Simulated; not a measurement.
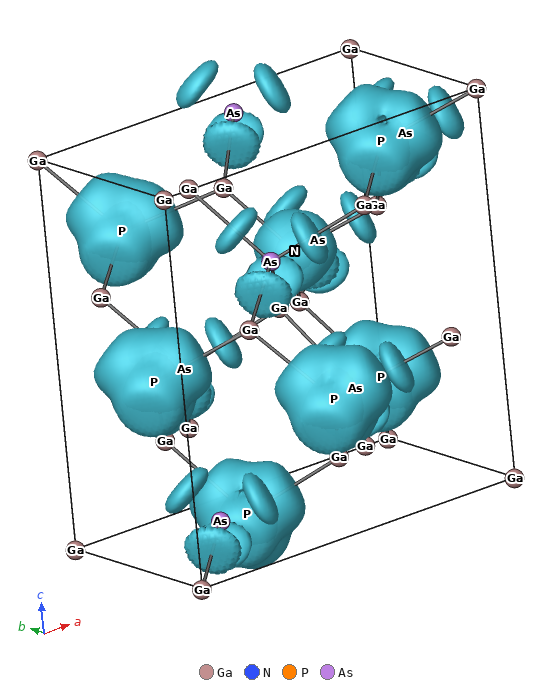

*Ga14As7P6N (cell with a defect). Isosurface of the electron localisation function at 0.7 (cyan), seen slightly off an axis. Core shells and regions of very low density are left out. Sticks mark near contacts.*

The calculation used an electronic-structure code, DFT PBE, scalar-relativistic, plane waves, PAW.

Core electrons are frozen (PAW), and the valence fields are smoothed inside the atomic spheres.

Input

```
crystal:
  lattice:
    - [-3.9763283408, 4.5914684759, 6.4980656033]
    - [-1.9881641704, -5.7393355949, 6.4980656032]
    - [5.9644925112, 1.147867119, 6.4980656032]
  atoms:
    - { symbol: Ga, position: [0.9974648977, 0.9974648977, 0.9974648977] }
    - { symbol: Ga, position: [0.1403220405, 0.5688934691, 0.2831791834] }
    - { symbol: Ga, position: [0.5688934691, 0.2831791834, 0.1403220405] }
    - { symbol: Ga, position: [0.7158691859, 0.8499260413, 0.4253276094] }
    - { symbol: Ga, position: [0.2831791834, 0.1403220405, 0.5688934691] }
    - { symbol: Ga, position: [0.4195895599, 0.7152420084, 0.8606660158] }
    - { symbol: Ga, position: [0.8577384248, 0.4305140216, 0.7121386789] }
    - { symbol: Ga, position: [0.4988397716, 0.4962464913, 0.502412829] }
    - { symbol: Ga, position: [0.6454923654, 0.074063794, 0.7883495083] }
    - { symbol: Ga, position: [0.074063794, 0.7883495083, 0.6454923654] }
    - { symbol: Ga, position: [0.2169209368, 0.3597780797, 0.9312066511] }
    - { symbol: Ga, position: [0.7883495083, 0.6454923654, 0.074063794] }
    - { symbol: Ga, position: [0.9312066511, 0.2169209368, 0.3597780797] }
    - { symbol: Ga, position: [0.3597780797, 0.9312066511, 0.2169209368] }
    - { symbol: "N", position: [0.6134248311, 0.6306147535, 0.6222788441] }
    - { symbol: P, position: [0.7679042761, 0.1964757046, 0.9107614189] }
    - { symbol: P, position: [0.1964757046, 0.9107614189, 0.7679042761] }
    - { symbol: P, position: [0.3393328475, 0.4821899903, 0.0536185618] }
    - { symbol: P, position: [0.9107614189, 0.7679042761, 0.1964757046] }
    - { symbol: P, position: [0.0536185618, 0.3393328475, 0.4821899903] }
    - { symbol: P, position: [0.4821899903, 0.0536185618, 0.3393328475] }
    - { symbol: As, position: [0.1248527366, 0.1248527366, 0.1248527366] }
    - { symbol: As, position: [0.2677098794, 0.696281308, 0.4105670223] }
    - { symbol: As, position: [0.696281308, 0.4105670223, 0.2677098794] }
    - { symbol: As, position: [0.8391384509, 0.9819955937, 0.5534241652] }
    - { symbol: As, position: [0.4105670223, 0.2677098794, 0.696281308] }
    - { symbol: As, position: [0.5534241652, 0.8391384509, 0.9819955937] }
    - { symbol: As, position: [0.9819955937, 0.5534241652, 0.8391384509] }
  host:
    lattice:
      - [1.9881641704, 1.147867119, 6.4980656032]
      - [-1.9881641704, 1.147867119, 6.4980656032]
      - [0.0, -2.295734238, 6.4980656032]
    atoms:
      - { symbol: Ga, position: [0.9974648977, 0.9974648977, 0.9974648977] }
      - { symbol: Ga, position: [0.5026352225, 0.5026352225, 0.5026352225] }
      - { symbol: P, position: [0.6250471332, 0.6250471332, 0.6250471332] }
      - { symbol: As, position: [0.1248527366, 0.1248527366, 0.1248527366] }
basis:
  ecutwfc: 420
  xc_grid: 2
kpoints:
  mp_grid: { grid: [2, 2, 2], shift: [0.5, 0.5, 0.5] }
hamiltonian:
  xc: pbe
scf:
  occupations: { method: gaussian, width: 0.01 }
output:
  forces: true
  stress: false
  eigenvalues: true
  charged_corrections: { defect_position: [0.62504713, 0.62504713, 0.62504713] }
  write_density: true
  write_potential: true
  elf: true
  volumetric_format: npy
relax:
  adjacent_minimum: "off"
  f_tol: 0.025
  max_steps: 45
```

Launched as:

```sh
dft run input.yaml --threads 4 --pin off --max-ram 10240MiB --backend cpu --events-out ev --progress --plain --runs-dir out
```

The fields are those of the run's last geometry, not of the input's.

Describe the localisation domains.

The ELF exceeds this value in 28 regions between bonded As–Ga atoms (shared pairs), six regions on P in which the atom's valence shell and bonds are merged and one region wrapped around N (its valence shell), counted in one cell of 28 atoms. Any copies at cell faces, edges or corners count once. Profiles from the grid: Ga–N (2.07 Å): the ELF peaks at about 0.85 in the valence shell of N, 0.7 Å from its nucleus, and is about 0.45 at the midpoint. Ga–P (2.39 Å): the ELF peaks at about 0.90 in the valence shell of P, 0.9 Å from its nucleus, and is about 0.75 at the midpoint.

Metal or insulator at this level of theory?

It is gapped, with a Kohn–Sham gap of 0.86 eV at the computed k-points, an upper bound to the gap of this method.

Timing: the PBE relaxation behind this (28 atoms in its input) took 3.2 min of wall time on 4 threads of Arm Neoverse V2, with a peak memory of 2.4 GiB. The machine was shared with other jobs. The program was a development build.
